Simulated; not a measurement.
# NaHF₂: a failed or faulty run and its cure

System: NaHF₂ (4 atoms in the cell).
Method of the first run: DFT, PBEsol, plane waves, PAW, no spin polarisation.

The structure derives from an entry of the Crystallography Open Database. Some settings of this run were made unusual or wrong on purpose. The geometry comes from this level: r2scan-rvv10. Text and figures count atoms from 1; the logs count them from 0 in places.

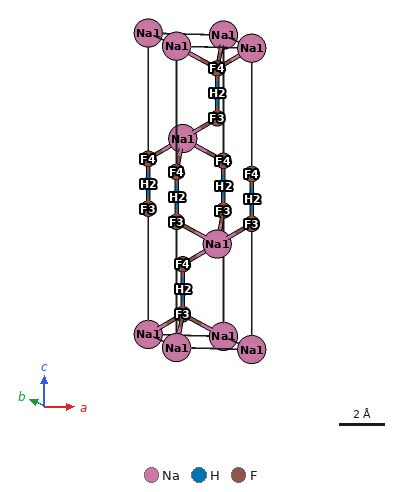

The structure as given in the input (ball-and-stick view of the cell 3 times as large as that of the calculation, set on its symmetry axes, seen slightly off an axis; atoms are numbered from 1 in the order of the input).

**Input file, the first run**
```yaml
crystal:
  lattice:
    - [1.6977160689, 0.9801768294, 4.569238923]
    - [-1.6977160689, 0.9801768294, 4.569238923]
    - [0.0, -1.9603536588, 4.569238923]
  atoms:
    - { symbol: Na, position: [0.0, 0.0, 0.0] }
    - { symbol: H, position: [0.5, 0.5, 0.5] }
    - { symbol: F, position: [0.4172389339, 0.4172389339, 0.4172389339] }
    - { symbol: F, position: [0.5827610661, 0.5827610661, 0.5827610661] }
kpoints:
  mp_grid: { grid: [1, 1, 1] }
hamiltonian:
  xc: pbesol
scf:
  occupations: { method: fixed }
  n_extra_bands: 5
output:
  forces: true
  stress: true
  eigenvalues: true
```

Launched with:
```bash
dft run input.yaml --threads 4 --pin off --max-ram 3686MiB --backend cpu --events-out ev --progress --plain --runs-dir out
```

Hardware: 4 threads of Arm Neoverse N1, 54 GiB of memory available, shared host.

**Output, shortened to warnings, some set-up lines, iterations and results (the first run)**
```
Basis set: ecut = 420 eV, 897 PW (Γ), FFT grids on a1−a3, a2−a3, a3, exchange–correlation on 48×48×72 points (8 copies of the dense FFT grid, shifted against one another)
Symmetry: 12 space group operations
k-points: 1
Initial density: superposition of atomic densities (neutral atoms: chi_scale 0, normalization atom), corrected by the library's trained network
[...]
SCF iter   1: F=—  HF=-3093.196754 eV  |F-HF|=—  |Δ(HF+E_count)|=         —  Δρ=2.96e-2  dr2=3.44e-1  ethr=1.77e-3  ⟨swp⟩=4.0  Hψ=80  notcnv=0  defer=2
SCF iter   2: F=—  HF=-3093.120049 eV  |F-HF|=—  |Δ(HF+E_count)|=   7.67e-2  Δρ=1.51e-2  dr2=3.76e-2  ethr=1.43e-3  ⟨swp⟩=2.0  Hψ=33  notcnv=0  defer=3
SCF iter   3: F=—  HF=-3093.118019 eV  |F-HF|=—  |Δ(HF+E_count)|=   2.03e-3  Δρ=4.74e-3  dr2=5.90e-3  ethr=1.57e-4  ⟨swp⟩=2.0  Hψ=23  notcnv=0  defer=3
SCF iter   4: F=—  HF=-3093.117216 eV  |F-HF|=—  |Δ(HF+E_count)|=   8.03e-4  Δρ=5.87e-4  dr2=7.39e-5  ethr=2.46e-5  ⟨swp⟩=2.0  Hψ=18  notcnv=0  defer=3
SCF iter   5: F=—  HF=-3093.117192 eV  |F-HF|=—  |Δ(HF+E_count)|=   2.42e-5  Δρ=9.87e-5  dr2=2.27e-6  ethr=3.08e-7  ⟨swp⟩=2.0  Hψ=29  notcnv=0  defer=3
SCF iter   6: F=-3093.117192 eV  HF=-3093.117192 eV  |F-HF|=3.45e-8  |Δ(HF+E_count)|=   6.80e-7  Δρ=1.67e-5  dr2=5.13e-8  ethr=4.17e-10  ⟨swp⟩=8.0  Hψ=97  notcnv=0
SCF 1 converged in 6 iterations: F = -3093.117192 eV  dr2 = 5.13e-8
SCF converged after 6 iterations
Free energy (F): -3093.117192 eV
Harris-Foulkes:  -3093.117192 eV  (|F-HF|=3.45e-8)
Internal energy: -3093.117192 eV  (E = F + TS)
E sigma→0 (E₀):  -3093.117192 eV
Fermi energy:    -0.644239 eV
--- Per-component energies (eV) ---
  E_band       = -315.554337
  E_kinetic    = 556.203372
  E_local      = -2653.390880  (includes V_loc(G=0)·N_el)
  E_nonlocal   = 267.110792
  E_hartree    = 977.109664
  E_xc         = -205.942245
  E_vxc        = -265.802305  (∫ρ·V_xc dr)
  E_paw        = -643.546007  (= ΣΔE_a)
  E_vpaw       = -173.890583  (= ΣTr[D̂ρ^β])
  E_aug_tail   = 0.003410  (compensation charges beyond the density's cutoff)
  E_ewald      = -1390.804878
  E_core_change = 0.139579  (= ΣΔE_core)
  E_smearing   = -0.000000  (= −TS)
  E_closure    = 0.000000  (closes the sum)
  Σ components = -3093.117192   (vs F -3093.117192, Δ=0.00e0)
--- Forces (eV/Å), atoms counted from 1 ---
  atom   1  Na     0.00000000     0.00000000     0.00000000
  atom   2  H      0.00000000     0.00000000     0.00000000
  atom   3  F     -0.00000000    -0.00000000    -0.78342524
  atom   4  F      0.00000000     0.00000000     0.78342524
  max |Σ_I F_I| component: 2.21e-24 eV/Å
--- Stress (GPa, compression-positive) ---
       23.288710      -0.000000       0.000000
        0.000000      23.288710       0.000000
        0.000000       0.000000       0.200041
  P = ⅓ Tr σ = 15.5925 GPa (155.925 kbar)
```

> What should be changed in this input?

Some settings of this run were drawn to be unusual or wrong. It converged; results that depend on the unusual settings are not reference values.

A run of the same system that converges differs from this input as follows (lines with − go, lines with + come):
```diff
-  mp_grid: { grid: [1, 1, 1] }
+  mp_grid: { grid: [6, 6, 6] }
```

**Output, shortened to warnings, some set-up lines, iterations and results (the second run)**
```
Basis set: ecut = 420 eV, 897 PW (Γ), FFT grids on a1−a3, a2−a3, a3, exchange–correlation on 48×48×72 points (8 copies of the dense FFT grid, shifted against one another)
Symmetry: 12 space group operations
k-points: 32 of 216
Initial density: superposition of atomic densities (neutral atoms: chi_scale 0, normalization atom), corrected by the library's trained network
[...]
SCF iter   1: F=—  HF=-3095.901585 eV  |F-HF|=—  |Δ(HF+E_count)|=         —  Δρ=9.99e-3  dr2=2.47e-2  ethr=1.77e-3  ⟨swp⟩=4.0  Hψ=2489  notcnv=0  defer=75
SCF iter   2: F=—  HF=-3095.895031 eV  |F-HF|=—  |Δ(HF+E_count)|=   6.55e-3  Δρ=3.47e-3  dr2=2.94e-3  ethr=1.03e-4  ⟨swp⟩=2.0  Hψ=1194  notcnv=0  defer=96
SCF iter   3: F=—  HF=-3095.894181 eV  |F-HF|=—  |Δ(HF+E_count)|=   8.50e-4  Δρ=6.58e-4  dr2=5.61e-5  ethr=1.22e-5  ⟨swp⟩=2.0  Hψ=865  notcnv=0  defer=96
SCF iter   4: F=—  HF=-3095.894305 eV  |F-HF|=—  |Δ(HF+E_count)|=   1.23e-4  Δρ=1.64e-4  dr2=2.58e-6  ethr=2.34e-7  ⟨swp⟩=2.3  Hψ=901  notcnv=0  defer=96
SCF iter   5: F=-3095.894317 eV  HF=-3095.894317 eV  |F-HF|=1.78e-7  |Δ(HF+E_count)|=   1.25e-5  Δρ=2.13e-5  dr2=6.30e-8  ethr=1.08e-8  ⟨swp⟩=2.0  Hψ=886  notcnv=0  defer=96
SCF iter   6: F=-3095.894317 eV  HF=-3095.894317 eV  |F-HF|=3.38e-9  |Δ(HF+E_count)|=   1.95e-7  Δρ=2.86e-6  dr2=1.66e-9  ethr=2.63e-10  ⟨swp⟩=7.9  Hψ=2830  notcnv=0
SCF 1 converged in 6 iterations: F = -3095.894317 eV  dr2 = 1.66e-9
SCF converged after 6 iterations
Free energy (F): -3095.894317 eV
Harris-Foulkes:  -3095.894317 eV  (|F-HF|=3.38e-9)
Internal energy: -3095.894317 eV  (E = F + TS)
E sigma→0 (E₀):  -3095.894317 eV
Fermi energy:    -1.464959 eV
--- Per-component energies (eV) ---
  E_band       = -331.624440
  E_kinetic    = 548.212104
  E_local      = -2635.298541  (includes V_loc(G=0)·N_el)
  E_nonlocal   = 265.392982
  E_hartree    = 963.108861
  E_xc         = -205.031157
  E_vxc        = -264.634198  (∫ρ·V_xc dr)
  E_paw        = -641.616559  (= ΣΔE_a)
  E_vpaw       = -171.517351  (= ΣTr[D̂ρ^β])
  E_aug_tail   = 0.003291  (compensation charges beyond the density's cutoff)
  E_ewald      = -1390.804878
  E_core_change = 0.139579  (= ΣΔE_core)
  E_smearing   = -0.000000  (= −TS)
  E_closure    = 0.000000  (closes the sum)
  Σ components = -3095.894317   (vs F -3095.894317, Δ=0.00e0)
--- Forces (eV/Å), atoms counted from 1 ---
  atom   1  Na     0.00000000     0.00000000    -0.00000000
  atom   2  H      0.00000000    -0.00000000    -0.00000000
  atom   3  F     -0.00000000    -0.00000000    -0.11432177
  atom   4  F      0.00000000     0.00000000     0.11432177
  max |Σ_I F_I| component: 1.39e-17 eV/Å
--- Stress (GPa, compression-positive) ---
        1.655580       0.000000       0.000000
        0.000000       1.655580       0.000000
        0.000000       0.000000       2.419544
  P = ⅓ Tr σ = 1.9102 GPa (19.102 kbar)
```

**The two runs side by side**

```tsv
quantity	the first run	the second run
outcome	converged	converged
free energy per atom (eV)	−773.2793	−773.9736
gap on the mesh (eV)	6.60	7.07
pressure (GPa)	15.59	1.91
largest force (eV/Å)	0.783	0.114
SCF iterations	6	6
irreducible k-points	1	32
plane waves at Γ	897	897
wall time (shared host)	0.53 s	0.95 s
```

The free energy of the second run is 694.3 meV per atom lower, which measures how much it depends on this numerical setting. The gap on the mesh goes from 6.60 to 7.07 eV. The pressure goes from 15.59 to 1.91 GPa. The largest force goes from 0.783 to 0.114 eV/Å. The number of SCF iterations is the same. The irreducible k-points go from 1 to 32.
